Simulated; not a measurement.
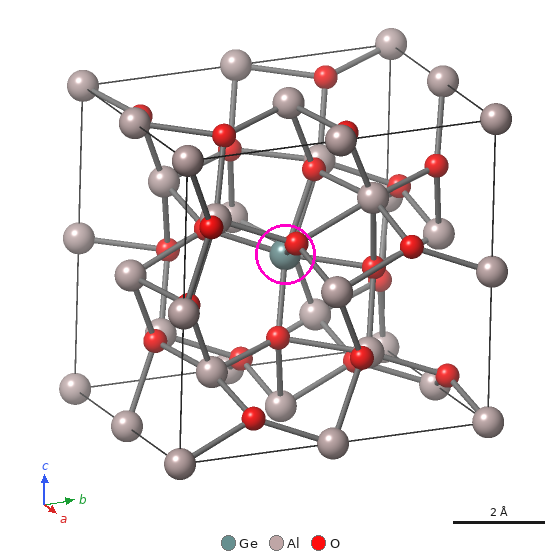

Structure drawing (ball-and-stick), viewed slightly off an axis. The frame is the supercell; atoms at its boundary are shown with their periodic copies. The host is Al2O3, in a cell of 40 sites, and the cell carries a charge of +1. A ring marks the defect's site.

Question: What has been changed against the perfect crystal?

Answer: Germanium on an aluminium site (a substitutional impurity). It is bonded to six O in a distorted octahedral arrangement at about 1.9 to 2.0 Å.

The atoms were relaxed in the host's cell with the program, DFT PBE, scalar-relativistic, plane waves, PAW.

Time and hardware: the PBE relaxation behind this (40 atoms in its input) took 21 s of wall time on 8 threads of Arm Neoverse V1, with a peak memory of 0.83 GiB. The machine was shared, and the program was a development build.
